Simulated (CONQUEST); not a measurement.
## A series of single points on KF

System: KF (Fm-3m, 4 atoms in the cell).
Method: Kohn-Sham DFT of a periodic cell, PBE, PseudoDojo NC PBE, no spin polarisation (CONQUEST 1.3).

The 7 runs differ only in the geometry, by an even scaling of the cell at fixed fractional positions. The structure derives from an entry of the Crystallography Open Database.

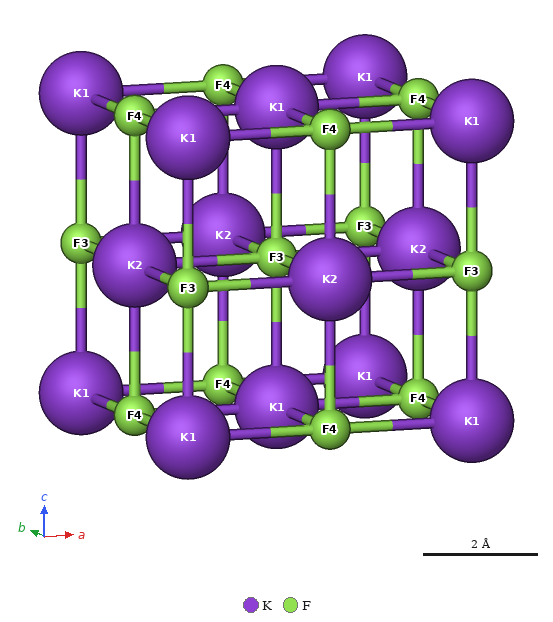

Figure 1. The structure of run 4 (ball-and-stick view of the cell 2 times as large as that of the calculation, set on its symmetry axes, seen slightly off an axis; atoms are numbered from 1 in the order of the input).

**Input of run 4**
```
IO.Title KF
IO.Coordinates coords.dat
IO.FractionalAtomicCoords T
IO.Iprint 2
IO.Iprint_init 1
General.NumberOfSpecies 2
General.PseudopotentialType hamann
AtomMove.TypeOfRun static
AtomMove.FullStress T
Grid.PointsAlongX 40
Grid.PointsAlongY 40
Grid.PointsAlongZ 60
DM.SolutionMethod diagon
Diag.MPMesh T
Diag.GammaCentred T
Diag.MPMeshX 7
Diag.MPMeshY 7
Diag.MPMeshZ 5
Diag.kT 0.00183747
minE.SCTolerance 1e-6
SC.MaxIters 100
IO.AtomChargeOutput T
%block ChemicalSpeciesLabel
1 39.100 K
2 19.000 F
%endblock
```

Command:
```bash
Conquest
```

Lattice vectors (Å) and fractional positions of run 4:
```
   3.778567    0.000000    0.000000
   0.000000    3.778567    0.000000
   0.000000    0.000000    5.343700
K   0.000000  0.000000  0.000000
K   0.500000  0.500000  0.500000
F   0.000000  0.000000  0.500000
F   0.500000  0.500000  0.000000
```

Run 6 has the same physical settings and fractional positions; its lattice vectors (Å) are:
```
   3.828290    0.000000    0.000000
   0.000000    3.828290    0.000000
   0.000000    0.000000    5.414020
```

**Results, with one run withheld**

```tsv
run	volume per atom (Å³)	free energy per atom, from the lowest run given (meV)	pressure (GPa)	gap on the mesh (eV)
1	17.929	16.41	3.52	6.47
2	18.311	9.31	2.67	6.35
3	18.692	3.98	1.82	6.24
4	19.074	0.86	0.82	6.13
5	19.455	0.00	−0.06	6.02
6	19.837	?	?	?
7	20.218	2.45	−0.89	5.83
```

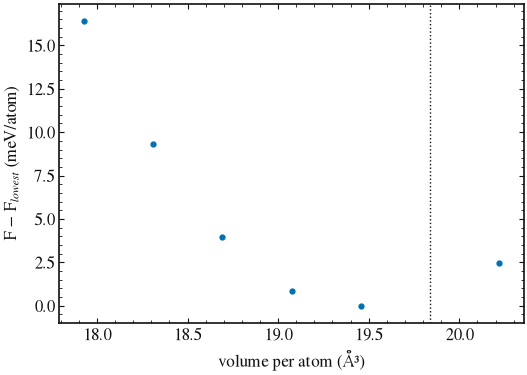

Figure 2. Free energy per atom of the runs given; the dotted line marks run 6.

Estimate the energy of run 6 from the others.

A cubic polynomial in V^(−2/3) (the Birch–Murnaghan form), fitted to the 6 runs given, misses them by at most 0.17 meV per atom. With x = V^(−2/3) − 0.14083 Å⁻², it reads F = 1.999 + 1499.2 x + 2.5654e+05 x² − 4.3103e+05 x³ (meV per atom). At run 6 it gives 0.38 meV per atom, and the run itself gives 0.76. The slope of the fit gives a pressure −dF/dV of −0.56 GPa there, and the run prints −0.51 GPa. The two needn't agree exactly: the fit is approximate, and the printed stress carries an error of its own. The fit has its minimum at 19.522 Å³ per atom, where V d²F/dV² gives 36.1 GPa: the bulk modulus at this level, since symmetry fixes the shape and the positions. The gap on the mesh goes, without turning, from 6.47 eV in run 1 to 5.83 eV in run 7; run 6 has 5.92 eV. These are gaps of this functional on this mesh, which can miss the band edges; they aren't the measured gap.

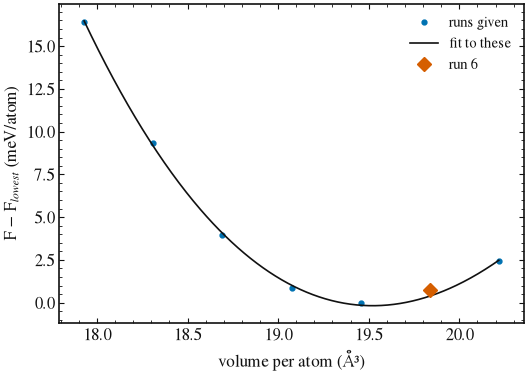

Figure 3. The fit and the withheld run.

**Some lines of the output (run 6)**
```
[...]
      Using Fermi-Dirac smearing
          DFT Total Energy                 :      -109.527484630531092 Ha
          DFT Total Energy                 :      -109.610929956495625 Ha
          DFT Total Energy                 :      -109.630307028891664 Ha
          DFT Total Energy                 :      -109.630406241313636 Ha
          DFT Total Energy                 :      -109.630571393717986 Ha
          DFT Total Energy                 :      -109.630601198563795 Ha
          DFT Total Energy                 :      -109.630601476037540 Ha
          DFT Total Energy                 :      -109.630601503818170 Ha
      |* DFT total energy        =      -109.630601503818170 Ha
    force: Average pressure:     -0.50963013 GPa
```

Notes: With a small basis of atomic orbitals these values can differ much from converged plane-wave results.

Run times: 7 timed runs behind this (PBE equation of state) needed 2.3 to 3.1 min of wall time each (median 2.7 min), on one thread of Intel Xeon Platinum 8488C (Sapphire Rapids). The hosts were shared, so the times are rough.
